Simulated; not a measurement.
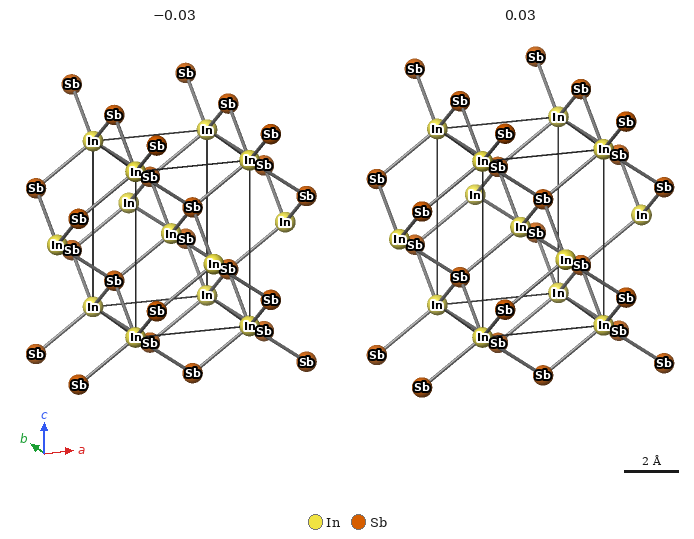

A crystal of InSb (set up in F-43m), under equal strain along all axes (cell held, atoms fixed by symmetry), with energies (extrapolated to zero smearing) counted from the relaxed crystal, which is the row at zero; the cubic crystal is set up in a tetragonal cell with a = a(cubic)/√2 and c = a(cubic). The picture shows the first and the last member. The picture is a ball-and-stick view of the cell of the calculation, seen slightly off an axis.

Computed with an electronic-structure code: DFT PBE, scalar-relativistic, plane waves, PAW. (plane-wave cutoff 420 eV; k-point mesh 12 × 12 × 8; occupations gaussian; smearing width 0.1 eV; no spin polarisation)

```csv
strain,energy (meV/atom),a (Å),c (Å)
−0.03,38.90,4.550,6.434
−0.02,?,?,?
−0.01,4.13,4.643,6.567
0.0,0.00,4.690,6.633
0.01,3.42,4.737,6.700
0.02,13.57,4.784,6.766
0.03,29.67,4.831,6.832
```

### Estimate the missing row from the others, and compare with the calculation.

A parabola through three neighbouring rows (−0.03, −0.01, 0.0) gives, with Lagrange weights, (0.3333)(38.90) + (1.0000)(4.13) + (−0.3333)(0.00) = 17.10 meV/atom. The calculation gives 16.76 meV/atom (a = 4.597 Å, c = 6.501 Å). The estimate is 0.34 meV/atom too high. From the first member to the last: In–Sb 2.786 → 2.958 Å.

The whole series:

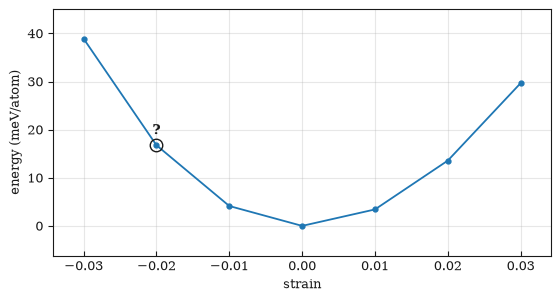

Time and hardware: 7 of the runs behind this (PBE single point; inputs of 4 atoms) needed 44 to 90 s of wall time each (median 55 s), on one thread of Intel Xeon Platinum 8259CL (Skylake/Cascade Lake). Launch command: `dft run input.yaml --threads 1 --pin off --max-ram 2560MiB --backend cpu --events-out ev --progress --plain --runs-dir out`. The hosts were shared with other jobs. The program was a development build.
